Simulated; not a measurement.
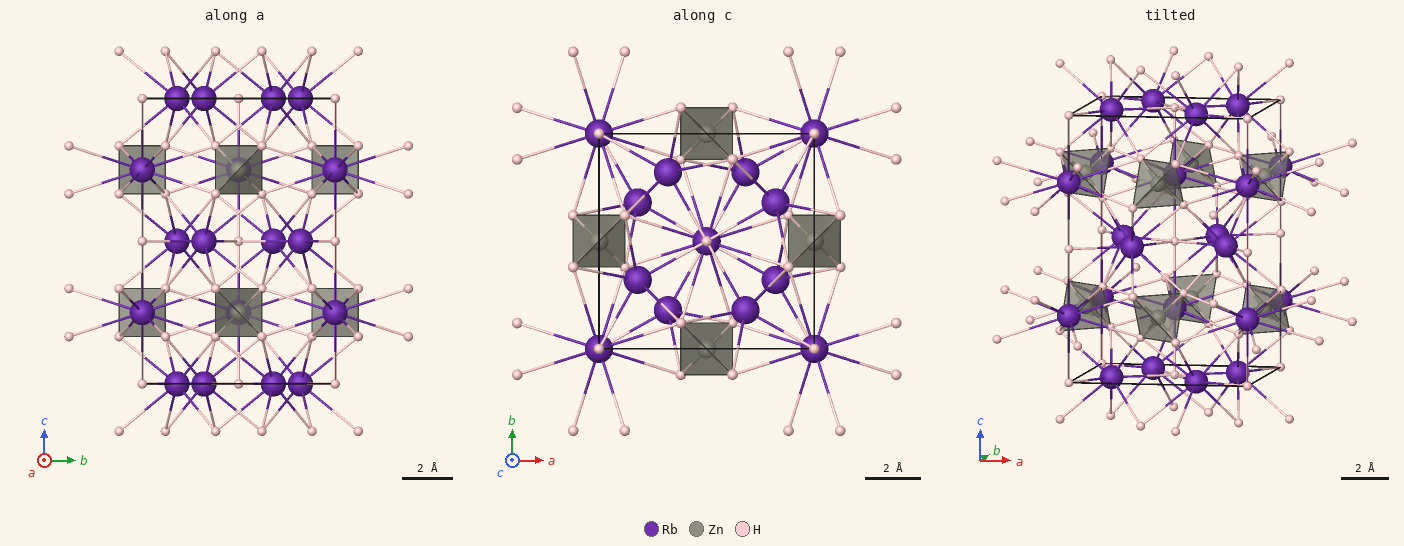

The image is a polyhedral drawing of a crystal, viewed along the a axis, along the c axis and slightly off an axis. The frame is the conventional unit cell; atoms at its boundary are shown with their periodic copies. A few atoms beyond the faces are included. Cell: a = 7.845 Å, b = 7.845 Å, c = 11.610 Å, α = 90.00°, β = 90.00°, γ = 90.00°.

- It has the composition Rb$_{3}$ZnH$_{5}$.
- The symmetry is that of I4/mcm (No. 140), on a body-centred tetragonal lattice.
- Counting shared atoms by their share gives 12 Rb, 4 Zn, 20 H, or 36 atoms.
- The polyhedra are ZnH4 tetrahedra; they share no atoms with one another.
- The Zn atoms are each bonded to four H in a tetrahedral arrangement at about 1.7 Å. Rb takes two kinds of site: 8h with eight H at about 2.9 to 3.1 Å; 4a with ten H at about 2.9 to 3.3 Å. H takes two kinds of site: 16l with five Rb and one Zn (about 2.9 to 3.3 Å to Rb, 1.7 Å to Zn); 4c with six Rb in an octahedral arrangement at about 2.9 Å.
- The bonds build a three-dimensional framework.

The structure was taken from a structure listed in the Materials Project. Earlier steps of the study may have refined or changed the cell and positions. A calculation with the program used it as input.
